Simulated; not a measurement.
Band-structure calculation, with input and output: Sr₂CrO₄ (part 2 of 2)

The same run, continued: Sr₂CrO₄ (I4/mmm, 7 atoms in the cell); DFT PBE+U, scalar-relativistic, plane waves, PAW, Ueff = 3.7 eV on Cr d, spin-polarised; cutoff 420 eV, 14×14×14 k-mesh, Gaussian smearing of 0.1 eV, collinear spins. The structure derives from a Materials Project entry.

Geometry of the input (Å; fractional positions):
```
-1.9019  1.9019  6.3541
1.9019  -1.9019  6.3541
1.9019  1.9019  -6.3541
Sr 0.6457  0.6457  0.0000
Sr 0.3543  0.3543  0.0000
Cr 0.0000  0.0000  0.0000
O  0.8432  0.8432  0.0000
O  0.1568  0.1568  0.0000
O  0.5000  0.0000  0.5000
O  0.0000  0.5000  0.5000
```

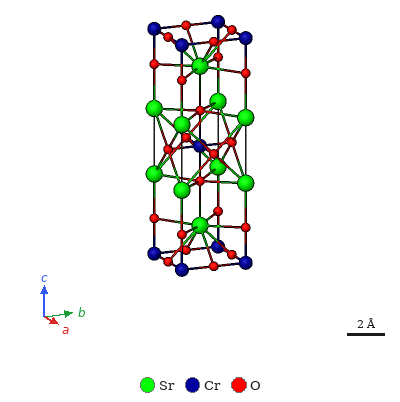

Figure 1. The structure as given in the input (ball-and-stick view of the cell 2 times as large as that of the calculation, set on its symmetry axes, seen slightly off an axis).

Log, continued
```
SCF iter   1: F=—  HF=-12740.380578 eV  |F-HF|=—  |Δ(HF+E_count)|=         —  Δρ=2.26e-6 (↑1.90e-6 ↓2.26e-6)  dr2=2.00e-8  dr2_m=4.40e-10  M=2.000 μB ∫|m|=2.723 μB  ethr=3.45e-11  ⟨swp⟩=1.0  Hψ=272255  notcnv=0
preconditioner: auto → Kerker (q_TF=auto, 2.527 Å⁻¹)  [metal: Δε(μ)=0.002 eV  Ē_g=15.738 eV  σ=0.100 eV  W_gap=0.01  n_scr=24 (ndim 8)  ℏωp=26.3 eV  f_vac=0.017  D(μ)=3.65/eV (n_scr^D=32)]
spin=Collinear: Kerker preconditioning applied to the charge; magnetization (m = ρ↑ − ρ↓) channel mixes plain (no charge-response kernel on spin).
SCF iter   2: F=—  HF=-12740.380578 eV  |F-HF|=—  |Δ(HF+E_count)|=   3.71e-8  Δρ=8.95e-6 (↑8.95e-6 ↓4.18e-6)  dr2=2.45e-7  dr2_m=9.59e-9  M=2.000 μB ∫|m|=2.723 μB  β_m=0.30  ethr=3.45e-11  ⟨swp⟩=4.0  Hψ=151901  notcnv=0
SCF iter   3: F=-12740.380578 eV  HF=-12740.380578 eV  |F-HF|=5.26e-8  |Δ(HF+E_count)|=   2.60e-8  Δρ=2.60e-6 (↑2.60e-6 ↓2.19e-6)  dr2=5.76e-8  dr2_m=8.57e-10  M=2.000 μB ∫|m|=2.723 μB  ethr=3.45e-11  ⟨swp⟩=1.0  Hψ=188472  notcnv=0
SCF 2 converged in 3 iterations: F = -12740.380578 eV  dr2 = 5.76e-8
Symmetry: 8 space group operations
k-points: 428 of 2744
iter 1 solved again at ethr=1.72e-10 eV; its pass at ethr=1.72e-6 eV (dr2=1.73e-7 eV) is discarded
SCF iter   1: F=—  HF=-12740.380578 eV  |F-HF|=—  |Δ(HF+E_count)|=         —  Δρ=2.25e-6 (↑1.90e-6 ↓2.25e-6)  dr2=2.00e-8  dr2_m=4.40e-10  M=2.000 μB ∫|m|=2.723 μB  ethr=1.72e-10  ⟨swp⟩=1.2  Hψ=475214  notcnv=0
spin=Collinear: Kerker preconditioning applied to the charge; magnetization (m = ρ↑ − ρ↓) channel mixes plain (no charge-response kernel on spin).
SCF iter   2: F=—  HF=-12740.380578 eV  |F-HF|=—  |Δ(HF+E_count)|=   3.71e-8  Δρ=8.92e-6 (↑8.92e-6 ↓4.16e-6)  dr2=2.44e-7  dr2_m=9.58e-9  M=2.000 μB ∫|m|=2.723 μB  β_m=0.30  ethr=3.45e-11  ⟨swp⟩=4.0  Hψ=87436  notcnv=0
SCF iter   3: F=-12740.380578 eV  HF=-12740.380578 eV  |F-HF|=5.26e-8  |Δ(HF+E_count)|=   2.59e-8  Δρ=2.59e-6 (↑2.59e-6 ↓2.19e-6)  dr2=5.76e-8  dr2_m=8.57e-10  M=2.000 μB ∫|m|=2.723 μB  ethr=3.45e-11  ⟨swp⟩=1.0  Hψ=108399  notcnv=0
SCF 3 converged in 3 iterations: F = -12740.380578 eV  dr2 = 5.76e-8
iter 1 solved again at ethr=1.72e-10 eV; its pass at ethr=1.72e-6 eV (dr2=1.67e-7 eV) is discarded
SCF iter   1: F=—  HF=-12740.380578 eV  |F-HF|=—  |Δ(HF+E_count)|=         —  Δρ=2.25e-6 (↑1.90e-6 ↓2.25e-6)  dr2=2.00e-8  dr2_m=4.40e-10  M=2.000 μB ∫|m|=2.723 μB  ethr=1.72e-10  ⟨swp⟩=1.1  Hψ=270431  notcnv=0
spin=Collinear: Kerker preconditioning applied to the charge; magnetization (m = ρ↑ − ρ↓) channel mixes plain (no charge-response kernel on spin).
SCF iter   2: F=—  HF=-12740.380578 eV  |F-HF|=—  |Δ(HF+E_count)|=   3.71e-8  Δρ=8.93e-6 (↑8.93e-6 ↓4.16e-6)  dr2=2.44e-7  dr2_m=9.58e-9  M=2.000 μB ∫|m|=2.723 μB  β_m=0.30  ethr=3.45e-11  ⟨swp⟩=4.0  Hψ=49843  notcnv=0
SCF iter   3: F=-12740.380578 eV  HF=-12740.380578 eV  |F-HF|=5.26e-8  |Δ(HF+E_count)|=   2.59e-8  Δρ=2.59e-6 (↑2.59e-6 ↓2.19e-6)  dr2=5.76e-8  dr2_m=8.57e-10  M=2.000 μB ∫|m|=2.723 μB  ethr=3.45e-11  ⟨swp⟩=1.0  Hψ=61771  notcnv=0
SCF 4 converged in 3 iterations: F = -12740.380578 eV  dr2 = 5.76e-8
WARN: the run takes no state from an SCF along what the orbitals of the run's state read of its open shells (or to have them read: on a GPU, or by another smearing), with the run's symmetry operations kept: the memory left no room for the minimisation of its SCF, so that no field was tried
NSCF: frozen V_eff on 130 k-points
NSCF: frozen V_eff on 726 k-points
SCF converged after 24 iterations
an eigenvalue changed by more than its tolerance at an iteration that met the thresholds in force, so the SCF went on 1 time: the last check found none over its tolerance
Magnetization: 2.0000 μB (30.0000 up, 28.0000 down)
Absolute magnetization: 2.7250 μB (∫|ρ↑−ρ↓|, with the PAW one-centre terms)
Spin contamination: 0.2075 ħ² per cell (⟨S²⟩ above its minimum at these occupations)
Per-site moments (μB) at R_I (Å): [(-0.0003444286305529755, 1.0352434222321096), (-0.00034442863055287253, 1.035243422232109), (1.8785665640559719, 0.7845155443125), (-0.029397773423737398, 0.8220964625601472), (-0.02939777342373728, 0.8220964625601476), (-0.12419909530679134, 0.7845155443125), (-0.12419909530679162, 0.7845155443125)]
Free energy (F): -12740.380578 eV
Harris-Foulkes:  -12740.380578 eV  (|F-HF|=1.37e-8)
Internal energy: -12740.362329 eV  (E = F + TS)
E sigma→0 (E₀):  -12740.371454 eV
Entropy (-TS):   -0.018249 eV (-2.607 meV/atom)
Fermi energy:    9.596198 eV
--- Per-component energies (eV) ---
  E_band       = -350.331415
  E_kinetic    = 1535.660394
  E_local      = -4722.403129  (includes V_loc(G=0)·N_el)
  E_nonlocal   = 672.668577
  E_hartree    = 1753.452274
  E_xc         = -785.407930
  E_vxc        = -884.121763  (∫ρ·V_xc dr)
  E_hubbard    = 3.044277  (on-site DFT+U / exact-exchange correction)
  E_vhub       = -1.964217  (the Hubbard potential's part of the band-sum identity)
  E_paw        = -7213.256693  (= ΣΔE_a)
  E_vpaw       = -457.093400  (= ΣTr[D̂ρ^β])
  E_aug_tail   = 0.010226  (compensation charges beyond the density's cutoff)
  E_ewald      = -3984.130327
  E_smearing   = -0.018249  (= −TS)
  E_closure    = 0.000000  (closes the sum)
  Σ components = -12740.380578   (vs F -12740.380578, Δ=0.00e0)
--- Forces (eV/Å), atoms counted from 1 ---
  atom   1  Sr    -0.00000000    -0.00000000     0.17808890
  atom   2  Sr     0.00000000     0.00000000    -0.17808890
  atom   3  Cr     0.00000000     0.00000000     0.00000000
  atom   4  O     -0.00000000    -0.00000000    -0.29970852
  atom   5  O      0.00000000    -0.00000000     0.29970852
  atom   6  O      0.00000000     0.00000000    -0.00000000
  atom   7  O      0.00000000    -0.00000000    -0.00000000
  max |Σ_I F_I| component: 3.25e-18 eV/Å
--- Stress (GPa, compression-positive) ---
        1.864757       0.000000       0.000000
        0.000000       1.864757      -0.000000
        0.000000      -0.000000       2.491884
  P = ⅓ Tr σ = 2.0738 GPa (20.738 kbar)
--- Band table (eV; the first three rows and the last of 488) ---
  k-point 0 ↑: bands = ["-63.5583", "-34.9678", "-34.9678", "-34.6431", "-23.0890", "-23.0064", "-8.8092", "-7.4270", "-6.6440", "-6.3409", "-5.0694", "-5.0694", "-4.9745", "-4.9745", "-4.7187", "-4.5405", "5.6651", "5.6651", "6.2169", "6.2440", "6.2440", "6.4380", "7.2905", "7.3711", "8.1615", "8.1615", "9.1078", "9.1217", "9.1217", "9.3801", "9.3801", "10.8718", "12.0808", "14.4025", "14.6195", "15.3898", "16.3287", "16.8666", "16.8666", "17.2519", "17.5908", "18.4026", "19.7487", "19.7487", "20.9964", "22.8741"]
  k-point 1 ↑: bands = ["-63.5583", "-34.9684", "-34.9684", "-34.6430", "-23.0844", "-23.0062", "-8.7658", "-7.4438", "-6.7007", "-6.4198", "-5.0913", "-5.0075", "-4.9653", "-4.9013", "-4.6822", "-4.5501", "5.4884", "5.6278", "5.7529", "6.0478", "6.4460", "6.6720", "7.0129", "7.6106", "8.0683", "8.3819", "8.9055", "9.0364", "9.1232", "9.3138", "9.3425", "11.2103", "12.1885", "14.6634", "14.7033", "15.5726", "16.4637", "16.9229", "16.9433", "17.4729", "17.7477", "18.5527", "19.3784", "19.6857", "21.3912", "22.7765"]
  k-point 2 ↑: bands = ["-63.5583", "-34.9701", "-34.9700", "-34.6427", "-23.0720", "-23.0050", "-8.6419", "-7.4899", "-6.8096", "-6.5698", "-5.1524", "-4.9410", "-4.9362", "-4.7634", "-4.5760", "-4.5657", "5.0864", "5.2999", "5.4781", "5.6986", "6.3323", "6.5416", "7.0540", "7.9517", "8.0663", "8.4555", "8.7929", "8.9079", "9.1651", "9.1803", "9.2575", "11.9720", "12.4563", "14.9229", "15.2295", "16.0891", "16.8214", "17.1655", "17.1770", "17.8624", "18.0582", "18.8197", "19.0140", "19.5030", "22.1707", "22.5069"]
  k-point 243 ↓: bands = ["-61.1193", "-32.6766", "-32.6766", "-32.0809", "-23.0651", "-23.0317", "-8.9766", "-7.5761", "-6.5267", "-6.2551", "-5.1101", "-5.1101", "-4.9651", "-4.9157", "-4.9157", "-4.5764", "5.6352", "5.6352", "6.4887", "6.9561", "7.2575", "7.8582", "7.8582", "8.1875", "8.4895", "8.4895", "8.9567", "8.9567", "11.7053", "12.4589", "12.9180", "12.9180", "13.7824", "13.8260", "15.1446", "15.8262", "16.5251", "17.4689", "17.4689", "17.6016", "17.7853", "18.4965", "18.8770", "18.8770", "18.9948", "23.7066"]
Occupation matrices written to [file]
--- Löwdin populations: 7 sites ---
  site symbol       q [e]    m [muB]
     0     Sr      8.2937     0.0125
     1     Sr      8.2937     0.0125
     2     Cr     12.7740     2.2765
     3      O      7.1249    -0.0275
     4      O      7.1249    -0.0275
     5      O      6.8628    -0.1525
     6      O      6.8628    -0.1525
  spilling = 0.011435 (of n_electrons = 58.000000)
--- Bader charges: 7 sites ---
  site symbol  charge [e]  shift [e]    m [muB]
     0     Sr      1.5489     0.0000     0.0053
     1     Sr      1.5489     0.0000     0.0053
     2     Cr      1.9596     0.0030     2.2089
     3      O     -1.3425     0.0002    -0.0104
     4      O     -1.3425     0.0002    -0.0104
     5      O     -1.1862     0.0012    -0.0993
     6      O     -1.1862     0.0012    -0.0993
  estimated error of the sums over rays = 6.2e-4 e
```

File populations.tsv
```
# site	symbol	l	j	q_up	q_dn
# orbitals = lowdin
# n_electrons = 58.000000
# spilling = 0.011435
# projection_atom_Sr: [Ar 3d10] 4s2 4p6 5s2
# projection_atom_Cr: [Ne] 3s2 3p6 3d5 4s1
# projection_atom_O: [He] 2s2 2p4
0	Sr	0_4S	-	0.978184	0.976748
0	Sr	0_5S	-	0.188782	0.176842
0	Sr	1_4P	-	2.986106	2.987022
1	Sr	0_4S	-	0.978184	0.976748
1	Sr	0_5S	-	0.188782	0.176842
1	Sr	1_4P	-	2.986106	2.987022
2	Cr	0_3S	-	0.994515	0.994741
2	Cr	0_4S	-	0.226669	0.213443
2	Cr	1_3P	-	2.993608	2.994588
2	Cr	2_3D	-	3.310472	1.046003
3	O	0_2S	-	0.926396	0.925444
3	O	1_2P	-	2.622284	2.650774
4	O	0_2S	-	0.926396	0.925444
4	O	1_2P	-	2.622284	2.650774
5	O	0_2S	-	0.892903	0.896281
5	O	1_2P	-	2.462267	2.611346
6	O	0_2S	-	0.892903	0.896281
6	O	1_2P	-	2.462267	2.611346
```

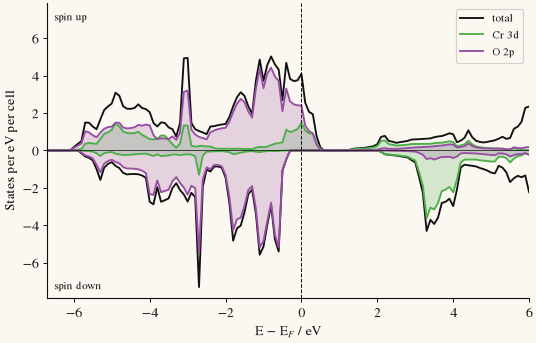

Figure 2. Density of states (projected on Löwdin-orthogonalised atomic shells), with energies from the Fermi level.

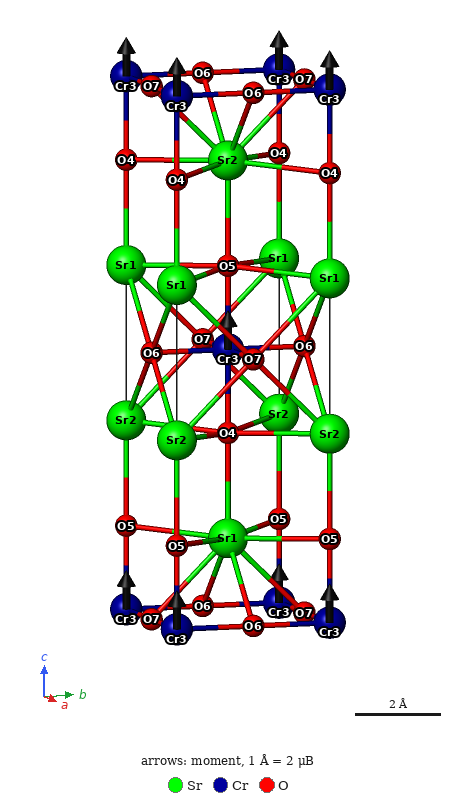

Figure 3. Magnetic moments of the sites as black arrows (ball-and-stick view of the cell 2 times as large as that of the calculation, set on its symmetry axes, seen slightly off an axis; atoms are numbered from 1 in the order of the input); small moments hardly show. The run is collinear, so the axis drawn is arbitrary. Site moments: Cr3 (1.88 μB); O6, O7 (−0.12 μB). They are counted near the atoms and needn't add up to the moment of the cell.

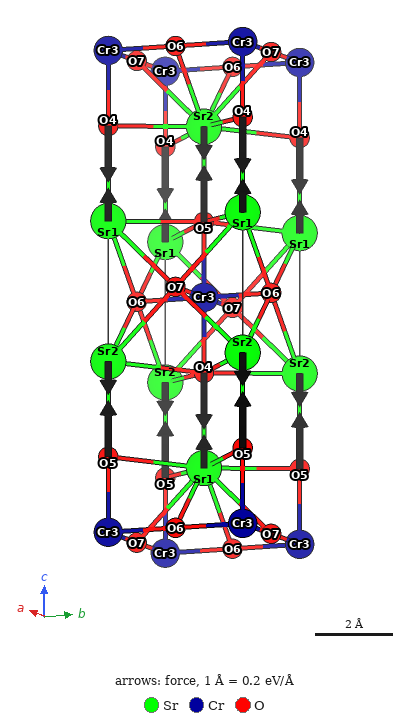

Figure 4. Forces on the atoms as black arrows (ball-and-stick view of the cell 2 times as large as that of the calculation, set on its symmetry axes, seen at an oblique angle; atoms are numbered from 1 in the order of the input). The largest act on O4, O5 (0.30 eV/Å); Sr1, Sr2 (0.18 eV/Å). The geometry is not a stationary point of this energy.

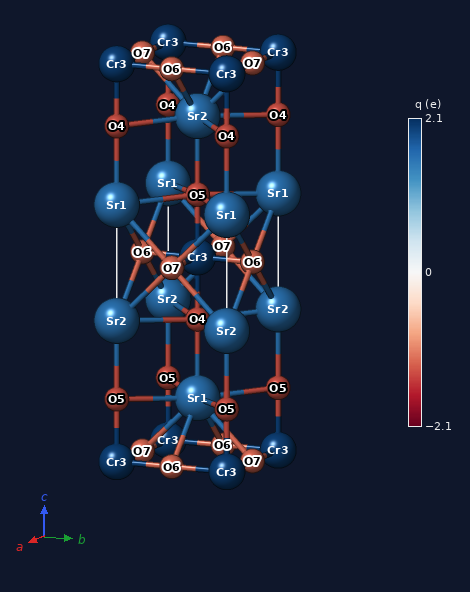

Figure 5. Bader charges, as the colour of each atom (ball-and-stick view of the cell 2 times as large as that of the calculation, set on its symmetry axes, seen at an oblique angle; atoms are numbered from 1 in the order of the input). By element: Sr +1.55, Cr +1.96 and O −1.34 to −1.19 e.

Timing: the PBE+U single point behind this (7 atoms in its input) took 10 min (wall time) on 2 threads of Arm Neoverse V1, with a peak memory of 4.2 GiB. The command was `dft run input.yaml --threads 2 --pin off --max-ram 5120MiB --backend cpu --events-out ev --progress --plain --runs-dir out`. The host was shared, so the time is rough. The program was a development build.
